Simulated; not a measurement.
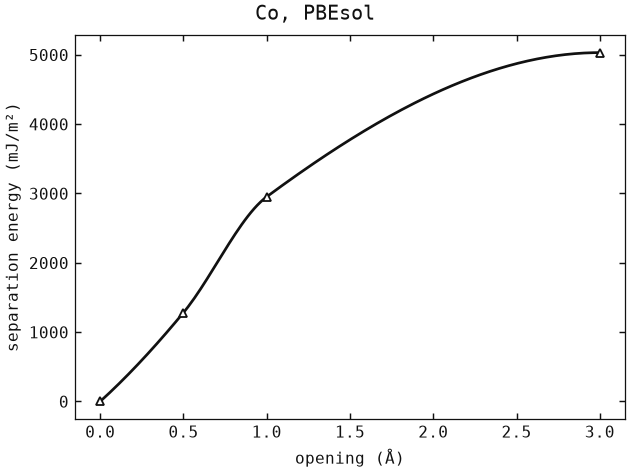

Method: rigid opening of a crystal across a plane by lengthening cell vector c along the normal, one cut a cell, unrelaxed, by plane-wave density functional theory with PAW datasets, free energies less that of the undisturbed cell; scalar-relativistic. Level: PBEsol, collinear spin.

wave cutoff 420 eV; k mesh 22×22×3; occupations Gaussian; smearing width 0.15 eV; k shift (0, 0, 0) (mesh steps); start relaxed; height of the cut 0 (fraction of cell vector c).

Starting cell:
```xyz
8
Lattice="-2.4552 0.0000 0.0000 -1.2276 -2.1263 0.0000 0.0000 0.0000 15.9297" Properties=species:S:1:pos:R:3 pbc="T T T"
Co   -1.2276   -2.1263    6.9692
Co   -1.2276   -2.1263   14.9341
Co   -1.2276   -0.7088    0.9956
Co   -1.2276   -0.7088    8.9604
Co   -1.2276   -2.1263    2.9868
Co   -1.2276   -2.1263   10.9517
Co   -2.4552   -1.4175    4.9780
Co   -2.4552   -1.4175   12.9429
```

Separation energy against opening for Co, space group P6_3/mmc (No. 194).

The separation energy rises from 0.0 mJ/m² at opening 0.0 Å to 5032.0 mJ/m² at 3.0 Å.

Caveats: state may not be the lowest.

Run times: 4 of the runs behind this (PBEsol single point; inputs of 8 atoms) took 97 s to 7.1 min of wall time each, on 2 threads of Arm Neoverse V1. Launch command: `dft run input.yaml --threads 2 --pin off --max-ram 5120MiB --backend cpu --events-out ev --progress --plain --runs-dir out`. The hosts were shared, so the times are rough. The program was a development build.
